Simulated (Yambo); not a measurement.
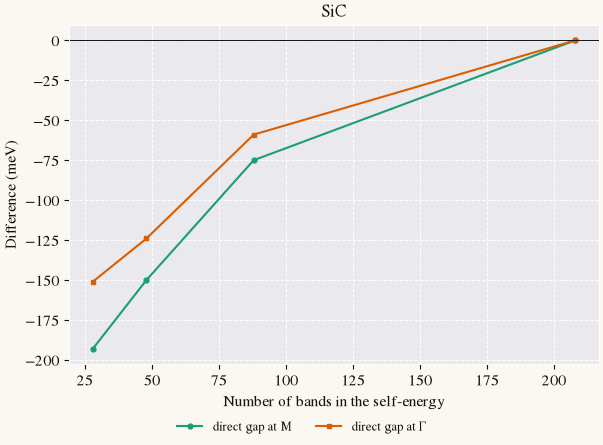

G0W0 gaps of wurtzite SiC, space group P6_3mc (No. 186), 4 atoms in the cell (a = 3.076 Å, c = 5.048 Å (hexagonal axes)) as the number of bands in the self-energy is raised, all else fixed. The plot shows differences from the last run. The smallest gap over the k points of the last run is less than these: 3.06 eV. Method: PBE, PseudoDojo 0.4.1 SR PBE standard, no spin polarisation, no spin-orbit coupling, 6×6×4 k mesh, 1116 eV cutoff, fixed occupations (Yambo); in the last run, G0W0 with frequency dependence of W plasmon pole, bands in the response 208, bands in the self-energy 208, cutoff of the response matrix 15 Ry and cutoff of exchange and Vxc 82 Ry.

Which number of bands in the self-energy is enough for 10 meV?

Answer. The direct gap at M starts −193 meV from the last run and still moves by 75 meV in the last step, from 88 to 208. The direct gap at Γ starts −151 meV from the last run and still moves by 59 meV in the last step, from 88 to 208. This holds at the response cutoff of these runs; a larger one needs more bands.

```csv
number of bands in the self-energy,direct gap at M (eV),direct gap at Γ (eV)
28,4.853,5.369
48,4.896,5.396
88,4.971,5.461
208,5.046,5.520
```

The settings that aren't varied aren't converged either.

Run times: 4 timed runs behind this (inputs of 4 atoms) took 2.2 to 53 min of wall time each, on one thread of Arm Neoverse V1. The hosts were shared, so the times are rough. The ground-state runs before Yambo's aren't counted.
